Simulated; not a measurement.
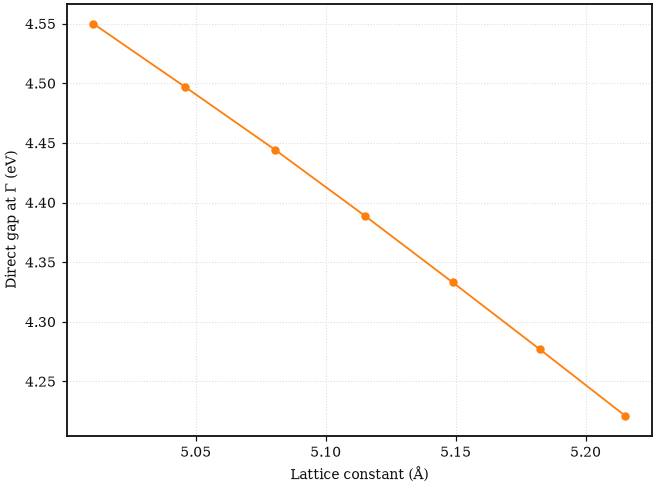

Direct gap at Γ.

System: fluorite-type HfO2, space group Fm-3m (No. 225), 3 atoms in the primitive cell. The cell is scaled uniformly. Method: PBE with D3(BJ) dispersion, built-in PAW, spin-orbit coupling, no magnetisation, 7×7×7 k mesh, 420 eV cutoff.

How does this gap move from a = 5.011 Å to a = 5.215 Å?

Γ falls by 0.33 eV.

What is the deformation potential dE/d ln V?

A straight line against ln V has a slope of −2.7 eV at Γ.

The values:
| cell | Γ (eV) |
| --- | --- |
| a = 5.011 Å | 4.55 |
| a = 5.046 Å | 4.50 |
| a = 5.081 Å | 4.44 |
| a = 5.115 Å | 4.39 |
| a = 5.149 Å | 4.33 |
| a = 5.182 Å | 4.28 |
| a = 5.215 Å | 4.22 |

The smallest gap over all k points computed is 4.06, 4.01, 3.96, 3.90, 3.85, 3.79 and 3.74 eV in turn; it lies up to 0.49 eV under the lowest value plotted. LDA, GGA and most meta-GGA functionals understate gaps. The usual form of HfO2 is monoclinic (baddeleyite). A mesh with an odd division misses points of the zone boundary, where a smaller gap can lie.

Cost: 7 timed runs behind this (PBE+D3(BJ) single point with spin-orbit coupling; inputs of 3 atoms) took 2.8 to 4.1 s of wall time each (median 2.9 s), on 2 threads of Arm Neoverse V1. The hosts were shared with other jobs. The program was a development build.
